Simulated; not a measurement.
Input

```
crystal:
  lattice:
    - [1.6767840216, -2.3736938769, 0.0]
    - [1.6767840216, 2.3736938769, 0.0]
    - [0.0, 0.0, 4.0506715963]
  atoms:
    - { symbol: Ta, position: [0.5, 0.5, 0.5] }
    - { symbol: Ru, position: [0.0, 0.0, 0.0] }
basis:
  ecutwfc: 420
kpoints:
  mp_grid: { grid: [20, 20, 12] }
hamiltonian:
  xc: pbesol
scf:
  occupations: { method: gaussian, width: 0.15 }
output:
  forces: true
  stress: true
  eigenvalues: true
  write_density: true
  write_potential: true
  elf: true
  volumetric_format: npy
```

Command:

```sh
dft run input.yaml --threads 1 --pin off --max-ram 2560MiB --backend cpu --events-out ev --progress --plain --runs-dir out
```

Below, planes, directions and counts refer to the conventional cell (a = 3.35 Å, b = 4.75 Å, c = 4.05 Å, α = 90.00°, β = 90.00°, γ = 90.00°).

Space group Cmmm; a cell that goes back to a database of computed crystals (as listed there, or changed since), not necessarily the ambient phase; computed pressure about −7 GPa in this cell; computed without spin polarisation.

Level of theory: DFT PBEsol, scalar-relativistic, plane waves, PAW.

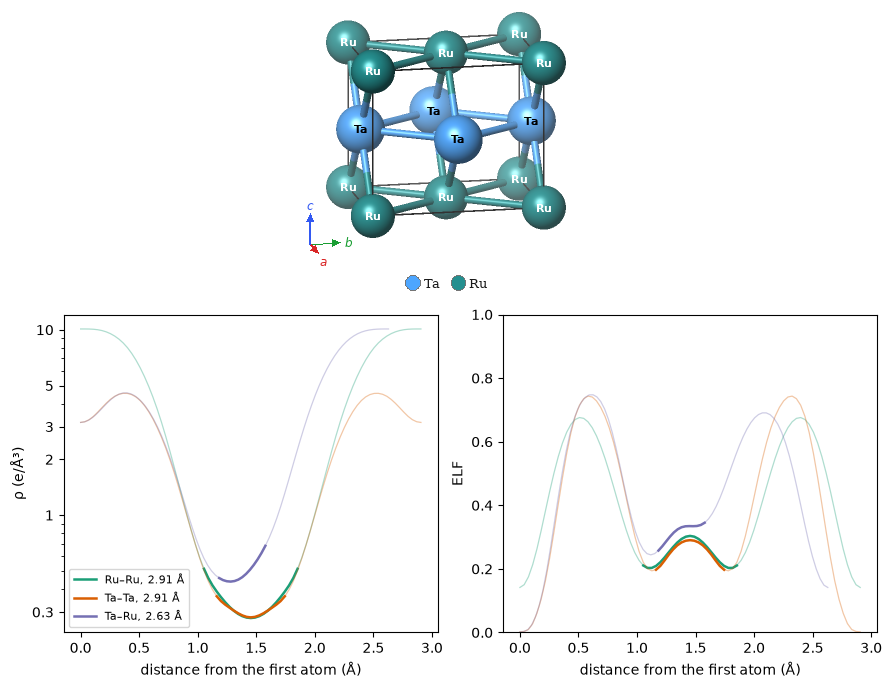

TaRu. Valence electron density and electron localisation function along straight lines between neighbouring atoms. Thin, pale parts lie inside the atomic spheres. The structure is drawn too.

In a PAW calculation such maps are meaningful between the atoms, not at the nuclei.

What can be read from the curves?

Ru–Ru (2.91 Å): the density is about 0.28 e/Å³ at the midpoint; the ELF is about 0.30 at the midpoint.
Ta–Ta (2.91 Å): ρ is about 0.28 e/Å³ halfway; the ELF is about 0.30 at the midpoint (no shared electron pair shows on this line).
Ta–Ru (2.63 Å): ρ at the midpoint is about 0.44 e/Å³; the ELF is about 0.30 at the midpoint.

Timing: a run of the PBEsol single point behind this (2 atoms in its input) needed 49 s of wall time on one thread of Intel Xeon at 2.5 GHz (Skylake/Cascade Lake), with a peak memory of 0.64 GiB. The host was shared, and the program was a development build.
